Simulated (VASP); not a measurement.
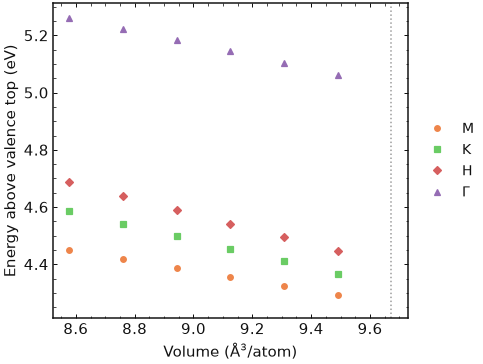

Lowest conduction level at each named k point, counted from the valence-band top at H. One run is left out (dotted line).

System: BN, space group P-6m2 (No. 187), 4 atoms in the cell. The cell is scaled at fixed shape and fractional positions. At 9.13 Å³/atom, a = 2.510 Å, c = 6.690 Å (hexagonal axes). Computed with VASP: PBE, VASP PAW PBE potentials, release 64 (N, B), no spin polarisation, no spin-orbit coupling, 12×12×4 k mesh, 520 eV cutoff, Fermi-Dirac smearing of 0.05 eV.

| volume | M (eV) | K (eV) | H (eV) | Γ (eV) |
| --- | --- | --- | --- | --- |
| 8.58 Å³/atom | 4.45 | 4.59 | 4.69 | 5.26 |
| 8.76 Å³/atom | 4.42 | 4.54 | 4.64 | 5.22 |
| 8.94 Å³/atom | 4.39 | 4.50 | 4.59 | 5.18 |
| 9.13 Å³/atom | 4.36 | 4.45 | 4.54 | 5.14 |
| 9.31 Å³/atom | 4.32 | 4.41 | 4.49 | 5.10 |
| 9.49 Å³/atom | 4.29 | 4.37 | 4.45 | 5.06 |

Question: What does the missing run, at 9.67 Å³/atom, give?

Answer: Fits through the other points against the logarithm of the volume give 4.26 eV at M, 4.33 eV at K, 4.40 eV at H and 5.03 eV at Γ (straight lines). The run itself gives 4.26, 4.33, 4.40 and 5.02 eV, within 0.01 eV of the estimates.

Question: What are the deformation potentials dE/d ln V?

Answer: Straight lines against ln V have slopes of −1.6 eV at M, −2.2 eV at K, −2.4 eV at H and −2.0 eV at Γ.

LDA, GGA and most meta-GGA functionals understate gaps. Measurements of this composition are mostly on another form, of space group No. 194. This functional lacks dispersion, which binds the layers, so the pressure across them comes out too large.

Wall times with 4 atoms in the input: PBE single point, 24 s; PBE equation of state (6 runs), 23 to 36 s each. They ran on one MPI rank of Intel Xeon Platinum 8559C (Emerald Rapids). Launch command: `mpirun -np 1 vasp_std > vasp.out`. The times give a sense of scale, and aren't a controlled comparison. The hosts were shared with other jobs.
